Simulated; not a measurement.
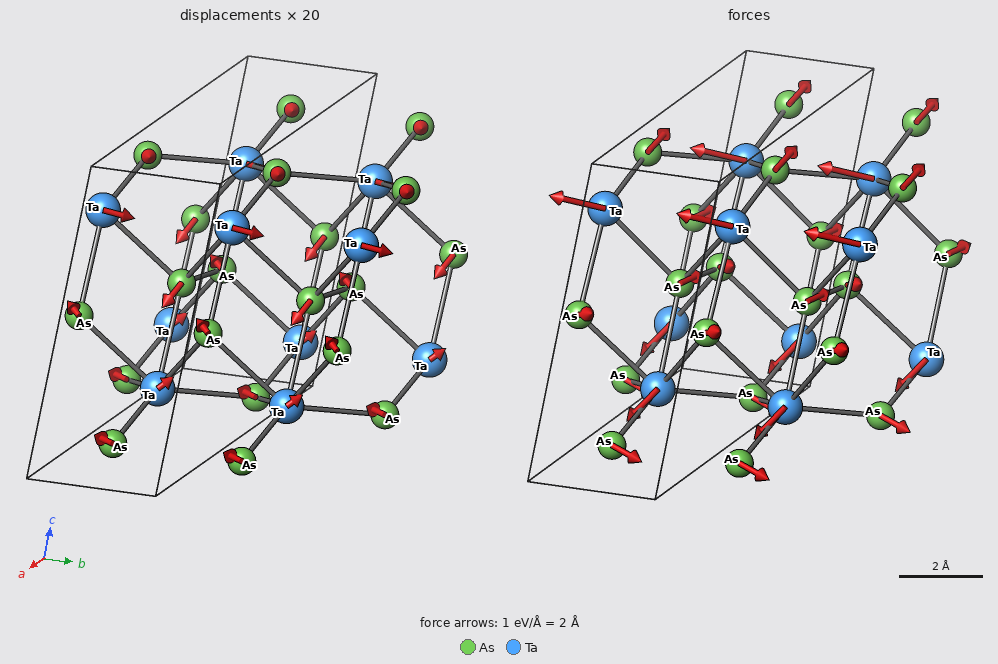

Left: solid TaAs₂ (built on the TaAs2-type type), with red arrows for the displacements applied to it (without the part that the change of the cell carries along). Right: the displaced structure with the computed forces. Besides, the cell is strained by +1.7 % roughly along [0 −1 3], −1.2 % in a general direction near b, −2.5 % along [2 2 1] (volume −2.0 %). The picture is a ball-and-stick view of the conventional cell (2 times the calculation's cell), repeated 1 × 2 × 1 with one cell outlined, seen slightly off an axis. Lengths and directions refer to the drawn axes.

Computed with an electronic-structure code, DFT PBE, scalar-relativistic, plane waves, PAW. (plane-wave cutoff 420 eV; k-point mesh 10 × 10 × 4; occupations gaussian; smearing width 0.05 eV; no spin polarisation)

> Describe the distortion and the response.

Atoms are displaced by 0.04 Å relative to the cell. No relaxation follows. Among the bonded contacts that change: As–Ta 2.745 → 2.684 to 2.819 Å, As–Ta 2.722 → 2.656 to 2.728 Å, As–Ta 2.681 → 2.618 to 2.707 Å, As–As 2.464 → 2.456 Å. The space group (tolerance 0.01 Å) goes from C2/m (No. 12) to P1 (No. 1). The energy rises by 23.0 meV per atom. The pressure goes from 0.0 to 3.0 GPa. The principal stresses (compression positive) are 7.4 GPa along [2 1 1], 3.7 GPa in a general direction near b, −2.0 GPa roughly along [0 1 −2]. The largest force is 0.77 eV/Å, on a Ta atom. The forces mostly point back along the displacements (cosine −0.85). It is metallic before and after.

Wall-clock times with 6 atoms in the input: PBE single point, 20 s; PBE cell relaxation, 56 s. They ran on 4 threads of Arm Neoverse V2. Launch command: `dft run input.yaml --threads 4 --pin off --max-ram 7168MiB --backend cpu --events-out ev --progress --plain --runs-dir out`. The times give a sense of scale, and aren't a controlled comparison. The hosts were shared, and the program was a development build.
